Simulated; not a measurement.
**Single-point calculation, with input and output: MnF$_{2}$ (part 2 of 2)**

The same run, continued: MnF$_{2}$ (P4₂/mnm, 6 atoms in the cell); DFT PBEsol+U, non-collinear, scalar-relativistic, plane waves, PAW, Ueff = 3 eV on Mn atom 1 d; Ueff = 3 eV on Mn atom 2 d; cutoff 420 eV, 4×4×6 k-mesh, Gaussian smearing of 0.05 eV, non-collinear spins. The structure derives from an entry of the Crystallography Open Database. It belongs to a series of runs on one base structure; here: canted directions held.

Geometry of the input (Å; fractional positions):
```
4.8734  0.0000  0.0000
0.0000  4.8734  0.0000
0.0000  0.0000  3.3099
Mn 0.0000  0.0000  0.0000
Mn 0.5000  0.5000  0.5000
F  0.3050  0.3050  0.0000
F  0.1950  0.8050  0.5000
F  0.6950  0.6950  0.0000
F  0.8050  0.1950  0.5000
```

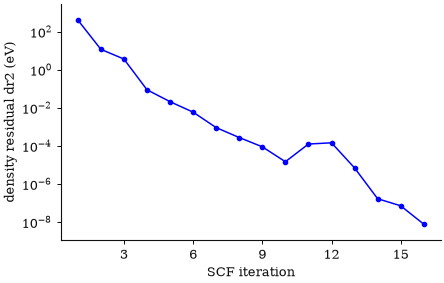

Convergence of the self-consistent field: density residual dr2 against the SCF iteration. The residual comes down, with one marked jump up, by a factor of about 8, at step 11.

```
SCF converged after 16 iterations
Stability not checked: this state was not tested for a lower state beside it, because a magnetisation constraint still acts at the end of the SCF (magnetization_constraint; see scf.lower_state_search)
Magnetization: |M| = 7.0521 μB,  M = (+4.9866, -0.0000, +4.9866) μB
Absolute magnetization: 9.8850 μB (∫|m|, with the PAW one-centre terms)
  site 0: m = (-0.0029, +0.0000, +4.2060) μB, |m| = 4.2060 μB  (R = 0.87 Å)
  site 1: m = (+4.2060, -0.0000, -0.0029) μB, |m| = 4.2060 μB  (R = 0.87 Å)
  site 2: m = (+0.0489, -0.0000, +0.0259) μB, |m| = 0.0554 μB  (R = 0.87 Å)
  site 3: m = (+0.0259, -0.0000, +0.0489) μB, |m| = 0.0554 μB  (R = 0.87 Å)
  site 4: m = (+0.0489, -0.0000, +0.0259) μB, |m| = 0.0554 μB  (R = 0.87 Å)
  site 5: m = (+0.0259, -0.0000, +0.0489) μB, |m| = 0.0554 μB  (R = 0.87 Å)
--- Magnetisation constraints (ε_frz = 1.0e-4 eV) ---
  site  kind           target                            achieved (μB)             |Δ|max (μB)  g (eV/μB)                   λ_eff  esc  ok   flags
  0     per_site_axis  ê (+0.000, +0.000, +1.000) ≥0.00  (-0.003, +0.000, +4.206)  2.91e-3      (-5.8e-3, +4.8e-9, +0.0e0)  1.000  0    yes
  1     per_site_axis  ê (+1.000, +0.000, +0.000) ≥0.00  (+4.206, -0.000, -0.003)  2.91e-3      (+0.0e0, -3.2e-8, -5.8e-3)  1.000  0    yes
Free energy (F): -10940.724674 eV
Harris-Foulkes:  -10940.724674 eV  (|F-HF|=1.77e-8)
Internal energy: -10940.724674 eV  (E = F + TS)
E sigma→0 (E₀):  -10940.724674 eV
Fermi energy:    7.097768 eV
--- Per-component energies (eV) ---
  E_band       = -834.939325
  E_kinetic    = 1419.038307
  E_local      = -7221.652326  (includes V_loc(G=0)·N_el)
  E_nonlocal   = 811.900408
  E_hartree    = 2869.840224
  E_xc         = -530.908423
  E_vxc        = -683.359236  (∫ρ·V_xc dr)
  E_hubbard    = 0.661483  (on-site DFT+U / exact-exchange correction)
  E_vhub       = -14.290660  (the Hubbard potential's part of the band-sum identity)
  E_paw        = -3334.052431  (= ΣΔE_a)
  E_vpaw       = -886.265427  (= ΣTr[D̂ρ^β])
  E_aug_tail   = 0.008050  (compensation charges beyond the density's cutoff)
  E_constr_dc  = 0.000034  (∫m·b dr)
  E_ewald      = -4956.069036
  E_core_change = 0.509071  (= ΣΔE_core)
  E_smearing   = -0.000000  (= −TS)
  E_closure    = -0.000000  (closes the sum)
  E_penalty    = 0.000017  (constraint; not in F)
  Σ components = -10940.724674   (vs F -10940.724674, Δ=0.00e0)
--- Hubbard shell moments (per corrected site; Tr N, ν in electrons; μ in μ_B) ---
  shell 0: Tr N=5.2045  μ_S=(-0.0040, +0.0000, +4.7668)  μ_L=(-0.0000, -0.0000, -0.0000)  μ=(-0.0040, +0.0000, +4.7668)  ν=0.0049 along (-0.001, +0.000, +1.000)
  shell 1: Tr N=5.2045  μ_S=(+4.7668, -0.0000, -0.0040)  μ_L=(+0.0000, -0.0000, -0.0000)  μ=(+4.7668, -0.0000, -0.0040)  ν=0.0049 along (+1.000, -0.000, -0.001)
--- Specified on-site occupations, and those of the state reported ---
  electrons in the specified blocks: 9.9000 specified, 10.4090 found
  site 0 (l=d): largest change of an orbital's occupation 0.0568; electrons 4.9500 specified, 5.2045 found; spectral distance 0.0980
  site 1 (l=d): largest change of an orbital's occupation 0.0568; electrons 4.9500 specified, 5.2045 found; spectral distance 0.0980
--- Forces (eV/Å), atoms counted from 1 ---
  atom   1  Mn     0.00000000     0.00000000     0.00000000
  atom   2  Mn     0.00000000     0.00000000     0.00000000
  atom   3  F     -0.00220795    -0.00220795     0.00000000
  atom   4  F      0.00220785    -0.00220785    -0.00000000
  atom   5  F      0.00220795     0.00220795    -0.00000000
  atom   6  F     -0.00220785     0.00220785     0.00000000
  max |Σ_I F_I| component: 0.00e0 eV/Å
--- Stress (GPa, compression-positive) ---
        0.790605      -0.000000       0.000000
       -0.000000       0.790605       0.000000
        0.000000       0.000000       0.681915
  P = ⅓ Tr σ = 0.7544 GPa (7.544 kbar)
--- Band table (eV; the first three rows and the last of 52) ---
  k-point 0: bands = ["-73.9939", "-73.9937", "-68.9396", "-68.9391", "-42.9218", "-42.9218", "-42.8696", "-42.8696", "-42.8638", "-42.8624", "-37.9655", "-37.9655", "-37.9022", "-37.9022", "-37.8933", "-37.8913", "-17.2478", "-17.1250", "-16.7595", "-16.6558", "-16.6558", "-16.5792", "-16.5443", "-16.5443", "-1.1915", "-0.6569", "-0.5719", "0.1536", "0.1703", "0.1703", "0.4352", "0.7971", "1.1277", "1.1460", "1.1460", "1.2930", "1.3263", "1.3263", "1.3634", "1.3634", "2.0909", "2.2175", "2.5239", "2.5239", "2.6227", "2.6227", "2.8305", "2.9239", "3.2243", "3.4599", "3.4620", "3.4620", "3.4870", "4.2387", "4.3435", "5.5436", "5.5436", "5.8614", "8.3342", "9.0229", "10.2985", "10.4735", "10.7584", "10.8129", "10.8129", "11.0361", "11.1688", "11.7699", "11.7699", "12.0904"]
  k-point 1: bands = ["-73.9936", "-73.9933", "-68.9393", "-68.9389", "-42.9209", "-42.9209", "-42.8693", "-42.8693", "-42.8692", "-42.8679", "-37.9640", "-37.9640", "-37.9017", "-37.9017", "-37.9005", "-37.8989", "-17.1799", "-17.0586", "-16.7551", "-16.6701", "-16.6701", "-16.5827", "-16.5416", "-16.5416", "-0.9892", "-0.5033", "-0.4620", "0.1552", "0.1552", "0.3328", "0.4552", "0.7758", "0.9498", "1.0406", "1.0597", "1.0597", "1.3598", "1.3598", "1.5435", "1.5602", "1.5602", "1.7937", "2.2105", "2.2105", "2.5066", "2.5066", "2.7256", "2.8198", "3.4176", "3.4604", "3.5175", "3.7115", "3.7115", "4.2580", "4.4183", "5.2851", "5.2851", "5.7204", "9.0781", "9.7051", "10.4349", "10.6166", "10.7163", "10.7504", "10.7504", "10.9671", "11.2487", "11.6117", "11.6117", "12.0246"]
  k-point 2: bands = ["-73.9930", "-73.9928", "-68.9385", "-68.9383", "-42.9192", "-42.9192", "-42.8797", "-42.8789", "-42.8687", "-42.8687", "-37.9612", "-37.9612", "-37.9152", "-37.9143", "-37.9010", "-37.9010", "-17.0178", "-16.8973", "-16.7703", "-16.6984", "-16.6984", "-16.6182", "-16.5363", "-16.5363", "-0.5313", "-0.3411", "-0.0409", "0.1564", "0.2875", "0.2875", "0.5278", "0.5610", "0.8297", "0.8470", "0.9233", "0.9233", "1.0673", "1.3585", "1.3772", "1.3772", "1.6272", "1.6272", "1.8673", "1.8673", "2.2855", "2.2859", "2.2859", "2.4929", "3.4719", "3.5405", "3.5535", "4.0447", "4.0447", "4.0448", "4.7581", "4.9048", "4.9048", "5.3598", "10.5680", "10.6505", "10.6961", "10.6961", "10.7020", "10.8077", "10.8760", "11.2422", "11.4278", "11.4278", "11.4641", "12.1214"]
  k-point 51: bands = ["-73.9927", "-73.9927", "-68.9380", "-68.9380", "-42.9183", "-42.9183", "-42.8845", "-42.8845", "-42.8685", "-42.8685", "-37.9598", "-37.9598", "-37.9222", "-37.9222", "-37.9007", "-37.9007", "-16.8283", "-16.8283", "-16.7417", "-16.7417", "-16.6938", "-16.6938", "-16.5588", "-16.5588", "-0.5379", "-0.5379", "-0.1690", "-0.1690", "-0.0596", "-0.0596", "0.3268", "0.3268", "0.4795", "0.4795", "0.8631", "0.8631", "1.3724", "1.3724", "1.5845", "1.5845", "2.0157", "2.0157", "2.3147", "2.3147", "2.4287", "2.4287", "2.5112", "2.5112", "3.4835", "3.4835", "3.6383", "3.6383", "3.9778", "3.9778", "4.7362", "4.7362", "5.2809", "5.2809", "10.6601", "10.6601", "10.6805", "10.6805", "10.9113", "10.9113", "11.2880", "11.2880", "11.6133", "11.6133", "13.9444", "13.9444"]
Occupation matrices written to [file]
--- Löwdin populations: 6 sites ---
  site symbol       q [e]
     0     Mn     13.5780
     1     Mn     13.5780
     2      F      7.6595
     3      F      7.6595
     4      F      7.6595
     5      F      7.6595
  spilling = 0.003556 (of n_electrons = 58.000000)
--- Occupation matrices: 2 shells (run DFT+U table (all-electron-ortho-atomic); ε = 1.14e-2) ---
  Mn0 d_3D: site group D2h (mmm)
  Mn0 d_3D spinor Tr n = 5.2045  λ = 0.020 0.024 0.027 0.071 0.077 0.994 0.996 0.998 0.999 0.999  [3× x2-y2 0.33 Ag(0.33) | 2× xy 0.31 Ag(0.50) | 5× z2 0.20 Ag(0.40)]
  specified occupation → Mn0 d_3D spinor: matrix, ‖Δ‖_F = 0.0981, Tr Δ = -0.2545, displaced = 0.1273, d_λ = 0.0980; orbital distance = 0.0054
  Mn1 d_3D: site group D2h (mmm)
  Mn1 d_3D spinor Tr n = 5.2045  λ = 0.020 0.024 0.027 0.071 0.077 0.994 0.996 0.998 0.999 0.999  [3× x2-y2 0.33 Ag(0.33) | 2× xy 0.31 Ag(0.50) | 5× z2 0.20 Ag(0.40)]
  specified occupation → Mn1 d_3D spinor: matrix, ‖Δ‖_F = 0.0981, Tr Δ = -0.2545, displaced = 0.1273, d_λ = 0.0980; orbital distance = 0.0054
  Tr n, λ and their labels are of the run-group-symmetrised matrices; stabiliser: 32 of 32 elements of G0×{1,Θ} up to a turn of all spins (closed), max defect 2.3e-7 at τ = 2.4e-3
```

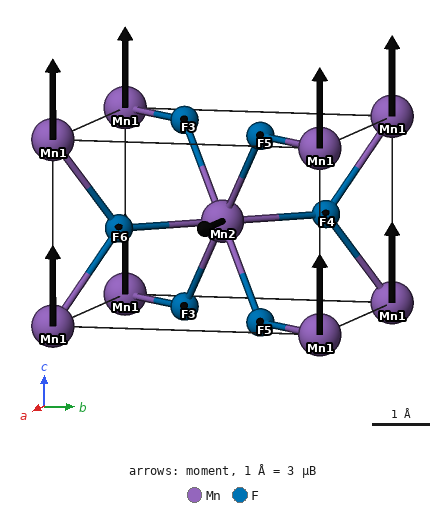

Magnetic moments of the sites as black arrows (ball-and-stick view of the cell of the calculation, seen slightly off an axis; atoms are numbered from 1 in the order of the input); small moments hardly show. Site moments: Mn1, Mn2 (4.34 μB); all 4 F atoms (0.31 μB). They are counted near the atoms and needn't add up to the moment of the cell.

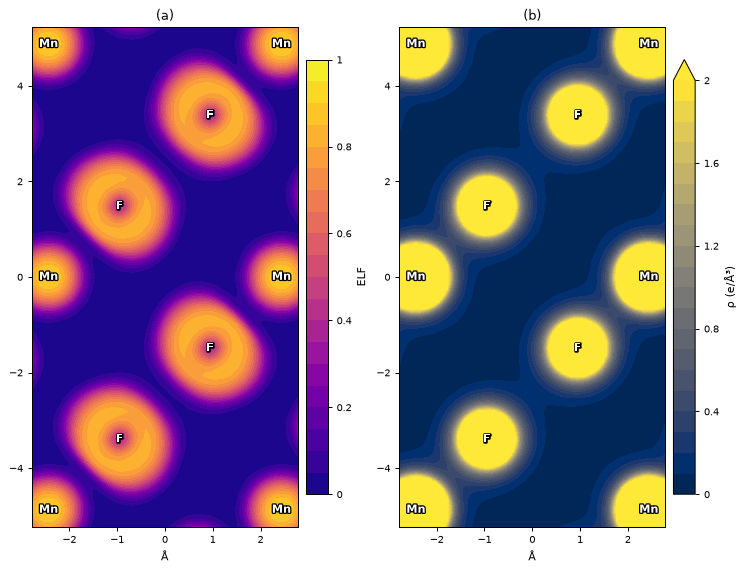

(a) electron localisation function; (b) valence electron density on the (001) plane of the calculation cell. The section cuts through Mn and F sites. Mn–F (2.10 Å): ρ is about 0.41 e/Å³ halfway; the ELF is about 0.05 at the midpoint. Away from the nuclei the density in this plane falls to 0.02 e/Å³ at its lowest. The strong features right at Mn lie inside the PAW spheres (semicore, d or f shells) and say nothing about bonding. The plotted fields are those of the smooth pseudo-waves, so they aren't physical inside the PAW spheres.

## Key numbers

```json
{"quantity": "outcome", "value": "converged"}
{"quantity": "space group (tolerance 0.01 Å)", "value": "P4₂/mnm (136)"}
{"quantity": "electrons treated", "value": "58"}
{"quantity": "free energy", "value": "−10940.7247 eV"}
{"quantity": "Fermi energy", "value": "7.098 eV"}
{"quantity": "gap on the k-point mesh", "value": "2.47 eV"}
{"quantity": "net moment of the cell", "value": "7.05 μB"}
{"quantity": "integrated absolute moment", "value": "9.88 μB"}
{"quantity": "pressure", "value": "0.75 GPa"}
{"quantity": "largest force (length of the vector)", "value": "0.003 eV/Å"}
{"quantity": "wall time", "value": "41 s (CPU time 2.7 min)"}
{"quantity": "peak memory", "value": "0.91 GiB"}
```

## Notes

Notes on the run: the SCF threshold is looser than advised for the printed stress.

Hardware used: 4 threads of Arm Neoverse V2. The host was shared with other jobs. The program was a development build.
